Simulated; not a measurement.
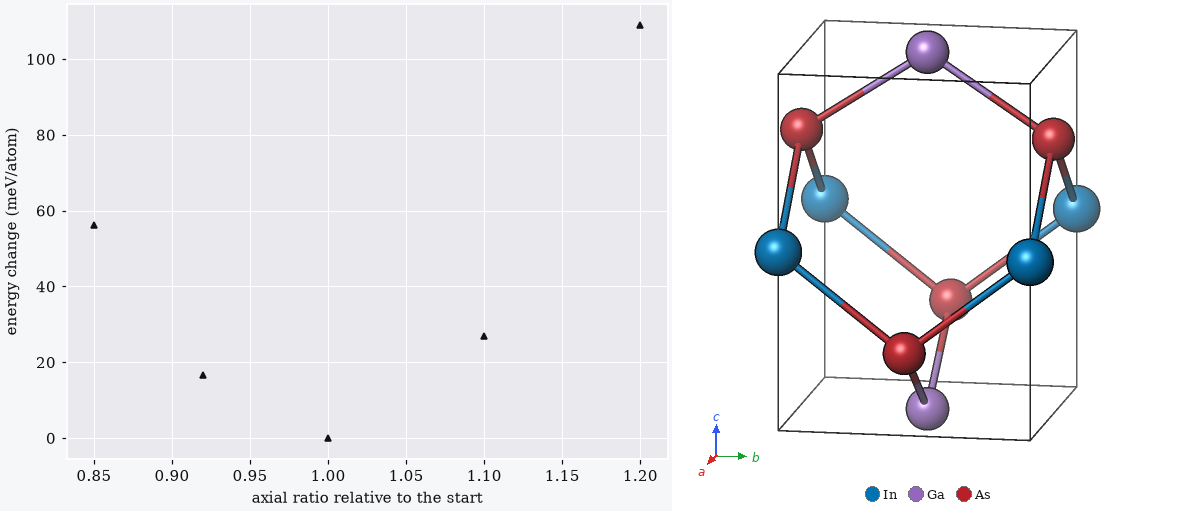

The plot gives the computed energy change against relative axial ratio for InGaAs₂, space group P-4m2 (No. 115). The cell is drawn beside the plot.

The given structure:
```xyz
4
Lattice="4.1533 0.0000 0.0000 0.0000 4.1533 0.0000 0.0000 0.0000 5.9223" Properties=species:S:1:pos:R:3 pbc="T T T"
In    0.0000    0.0000    2.9612
Ga    2.0766    2.0766    0.0000
As    2.0766    0.0000    4.5595
As    0.0000    2.0766    1.3628
```

Computed with an electronic-structure code: deformation of a crystal at fixed volume, lengths along the axis scaled against those across it, fractional coordinates fixed, by plane-wave density functional theory with PAW datasets, free energies less that of the undisturbed cell, pressure positive in compression; scalar-relativistic. Level: r2SCAN, no spin polarisation.

```tsv
setting	value
wave cutoff	500 eV
k mesh	10×10×6
occupations	Gaussian
smearing width	0.03 eV
k shift	(0, 0, 0) (mesh steps)
start	relaxed
path	tetragonal
axis direction	(0, 0, 1) (Cartesian unit vector)
```

From this curve and the settings, what does the calculation give for the pressure and gap on the k mesh at the same points?

The pressure goes from −0.354 GPa at relative axial ratio 0.85 to −0.496 GPa at 1.20, not monotonically, with a high of −0.019 GPa at 1.00. The gap on the k mesh is zero at relative axial ratio 1.20 and open elsewhere, at most 0.296 eV at 1.00.

| axial ratio relative to the start | pressure (GPa) | gap on the k mesh (eV) |
| --- | --- | --- |
| 0.85 | −0.354 | 0.072 |
| 0.92 | −0.071 | 0.187 |
| 1.00 | −0.019 | 0.296 |
| 1.10 | −0.223 | 0.046 |
| 1.20 | −0.496 | 0.000 |

Note: narrow smearing for a metal; the atomic fractions, and in a volume scan the shape, are frozen while scaling, which makes layered, chain and framework solids too stiff.

Timing: 5 of the runs behind this (r2SCAN single point; inputs of 4 atoms) needed 97 s to 2.2 min of wall time each (median 1.7 min), on one thread of Intel Xeon at 2.5 GHz (Skylake/Cascade Lake). Launch command: `dft run input.yaml --threads 1 --pin off --max-ram 2560MiB --backend cpu --events-out ev --progress --plain --runs-dir out`. The hosts were shared, and the program was a development build.
